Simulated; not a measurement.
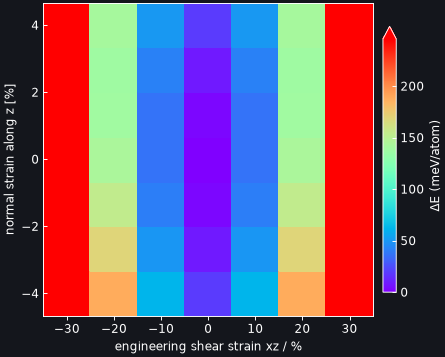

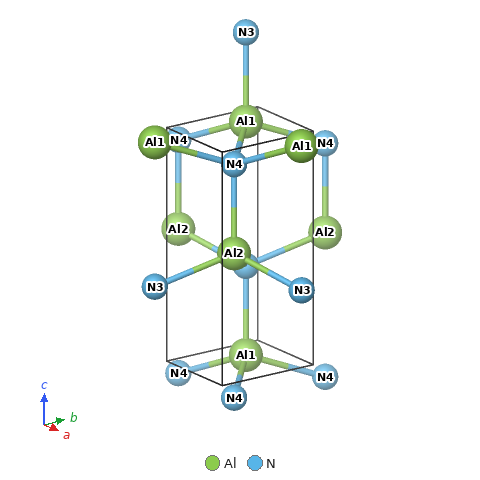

Energy landscape of AlN (P6_3mc, No. 186; 4 atoms in the cell). The energy is mapped over two homogeneous strains (x along [1 0 0], y along [1 2 0], z along [0 0 1] of the conventional cell). The first coordinate is: engineering shear strain xz; the second: normal strain along z. Relaxed at each point: the atoms inside the fixed cell. The scan uses a 7 × 7 grid; 28 points were computed and 21 follow by symmetry. Points are written as (first, second). Energies are in meV/atom, from the lowest grid point. These are results of an electronic-structure code, DFT LDA, scalar-relativistic, plane waves, PAW, not measurements. Settings: cutoff 520 eV, k-mesh 9×9×6 in the order of the run's cell vectors, gaussian smearing 0.05 eV, no spin polarisation.

Drawn: one coloured cell a grid point, one colour for all values above the top of the scale. The second picture is the structure at the lowest point

### Describe this landscape.

The lowest grid point is at (0 %, 0.00 %). It is the only kind of minimum in the scanned range. The highest grid point, (−30 %, −4.00 %), lies 389 meV/atom above the lowest. The gap on the k-mesh is 4.4 eV at the lowest point and runs from 2.6 to 4.5 eV over the map.

Grid values (meV/atom):

```
normal strain along z ↓, engineering shear strain xz →  −30  −20  −10   0  10   20   30
                                                  4.00  285  142   50  19  50  142  285
                                                  2.67  289  138   42   8  42  138  289
                                                  1.33  298  139   37   2  37  139  298
                                                  0.00  313  144   37   0  37  144  313
                                                 −1.33  333  154   41   2  41  154  333
                                                 −2.67  358  169   49   8  49  169  358
                                                 −4.00  389  188   61  18  61  188  389
```

The input of one point:

```yaml
crystal:
  lattice:
    - [3.0886152983, 0.0, 0.0]
    - [-1.5443076491, 2.6748193108, 0.0]
    - [0.0, 0.0, 4.943584266]
  atoms:
    - { symbol: Al, position: [0.3333333333, 0.6666666667, 0.0015210172] }
    - { symbol: Al, position: [0.6666666667, 0.3333333333, 0.5015210172] }
    - { symbol: "N", position: [0.3333333333, 0.6666666667, 0.3834789828] }
    - { symbol: "N", position: [0.6666666667, 0.3333333333, 0.8834789828] }
basis:
  ecutwfc: 520.0
kpoints:
  mp_grid: { grid: [9, 9, 6] }
hamiltonian:
  xc: lda
  pseudopotentials: { kind: paw, paw: { folder: soft_1 } }
scf:
  occupations: { method: gaussian, width: 0.05 }
output:
  forces: true
  stress: true
  eigenvalues: true
  write_density: true
  write_potential: true
  elf: true
  volumetric_format: npy
relax:
  adjacent_minimum: "off"
  f_tol: 0.01
  max_steps: 30
```

Each point was launched as `dft run input.yaml --threads 1 --pin off --max-ram 2048MiB --backend cpu --events-out ev --progress --plain --runs-dir out`. Time for the 28 points that were run: 13 min on 1 thread of Intel(R) Xeon(R) Platinum 8259CL CPU @ 2.50GHz (Skylake/Cascade Lake) (shared host).
